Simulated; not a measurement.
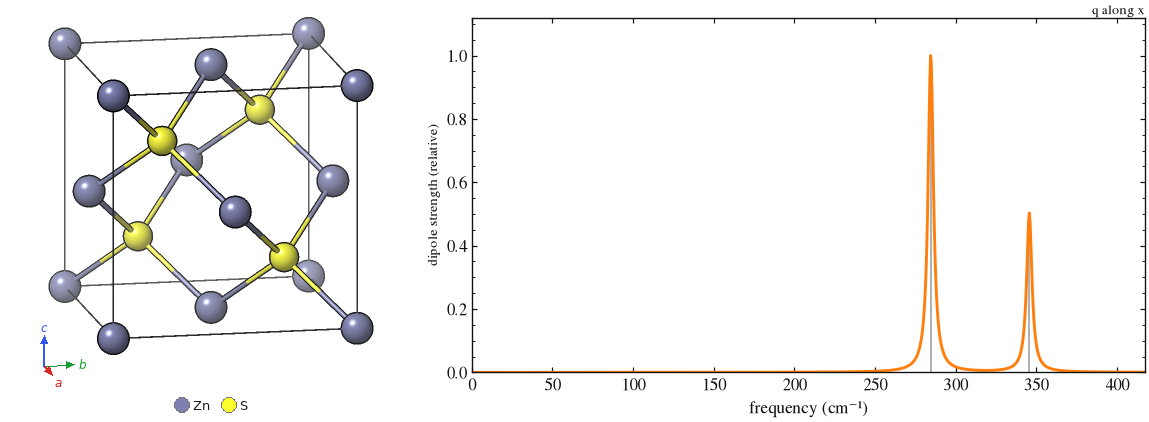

Computed with an electronic-structure code: optical phonons of an insulator on the approach to the zone centre along x, y and z with the field of polar modes, imaginary frequencies are negative; plane waves with PAW datasets. Level: PBE, no spin polarisation.

```json
{"setting": "wave cutoff", "value": "420 eV"}
{"setting": "k mesh", "value": "10×10×10"}
{"setting": "occupations", "value": "fixed"}
{"setting": "pressure", "value": "4 GPa"}
```

The given structure:
```
Zn S
1.0
     0.00000    2.67566    2.67566
     2.67566    0.00000    2.67566
     2.67566    2.67566    0.00000
Zn S
1 1
Direct
  0.00000 0.00000 0.00000
  0.75000 0.75000 0.75000
```

Caption: Polar optical modes, transverse and longitudinal, approaching the zone centre along x for ZnS, space group F-43m (No. 216). Lines are broadened by Lorentzians of 4 cm⁻¹ full width; the spectrum is scaled to its strongest line. The conventional cell is drawn beside the plot.

The transverse (TO, twofold) lines lie at 284.6 and the longitudinal (LO) ones at 345.7 cm⁻¹, the same along x, y and z by the cubic symmetry.

The PBE phonon run behind this took 85 s of wall time on one thread of Arm Neoverse V1, with a peak memory of 0.58 GiB. Command: `dft run input.yaml --threads 1 --pin off --max-ram 3072MiB --backend cpu --events-out ev --progress --plain --runs-dir out`. The host was shared, and the program was a development build.
